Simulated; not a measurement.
Sn₁₂H₄C₂O (slab)

```yaml
crystal:
  lattice:
    - [6.75039, 0.00000, 0.00000]
    - [-0.43019, 6.73667, 0.00000]
    - [0.00000, 0.00000, 26.16259]
  atoms:
    - { symbol: Sn, position: [0.25000, 0.75000, 0.30578] }
    - { symbol: Sn, position: [0.25000, 0.25000, 0.30578] }
    - { symbol: Sn, position: [0.75000, 0.75000, 0.30578] }
    - { symbol: Sn, position: [0.75000, 0.25000, 0.30578] }
    - { symbol: Sn, position: [0.72721, 0.50913, 0.40502] }
    - { symbol: Sn, position: [0.48044, 0.02932, 0.38687] }
    - { symbol: Sn, position: [0.25949, 0.54000, 0.40788] }
    - { symbol: Sn, position: [0.97980, 0.01534, 0.39074] }
    - { symbol: Sn, position: [0.98242, 0.30112, 0.48675] }
    - { symbol: Sn, position: [0.97193, 0.77869, 0.48979] }
    - { symbol: Sn, position: [0.45544, 0.27191, 0.48943] }
    - { symbol: Sn, position: [0.50486, 0.81525, 0.48723] }
    - { symbol: C, position: [0.98249, 0.21131, 0.67878] }
    - { symbol: C, position: [0.15476, 0.23545, 0.64264] }
    - { symbol: O, position: [0.31288, 0.16141, 0.64816] }
    - { symbol: H, position: [0.94487, 0.35851, 0.69256] }
    - { symbol: H, position: [0.01581, 0.11587, 0.71111] }
    - { symbol: H, position: [0.85009, 0.15000, 0.65814] }
    - { symbol: H, position: [0.12946, 0.33053, 0.60833] }
```

Theory: DFT PBE, scalar-relativistic, plane waves, PAW.

> What will maps of the valence pseudo-density show?

Sn–Sn (3.07 Å): the density is about 0.22 e/Å³ at the midpoint.

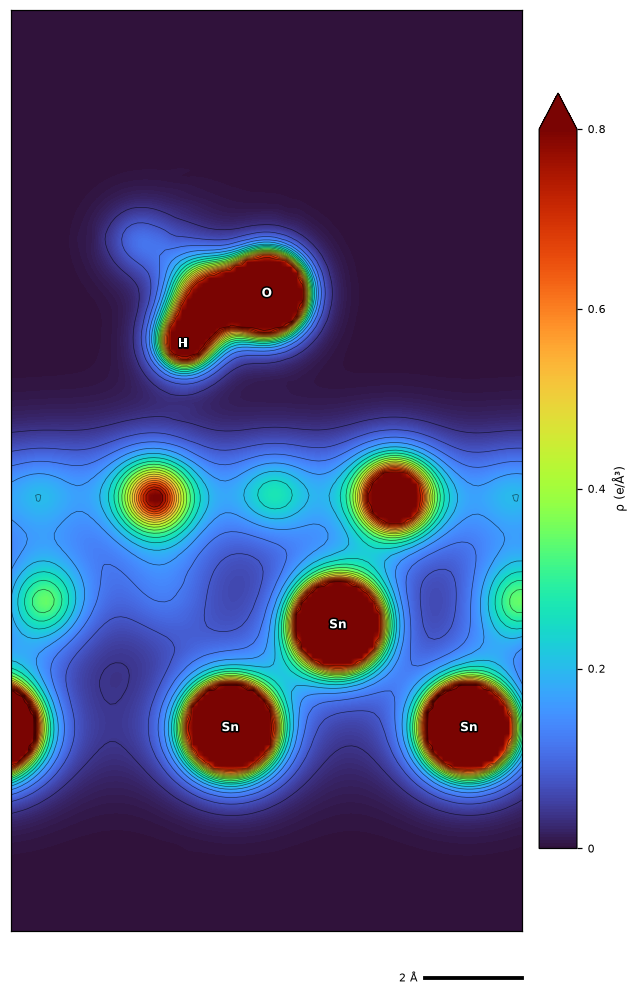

Computed valence pseudo-density on the (110) plane of the calculation cell, a cut from vacuum to vacuum. Atoms just off the plane (Sn, 0.7 Å away and C, 0.4 Å away) can leave unmarked features too.

Cost: the PBE single point behind this (19 atoms in its input) took 7.1 s of wall time on 4 threads of AMD EPYC 9R45 (Zen 5), with a peak memory of 2.6 GiB. The command was `dft run input.yaml --threads 4 --pin off --max-ram 10240MiB --backend cpu --events-out ev --progress --plain --runs-dir out`. The host was shared, and the program was a development build.
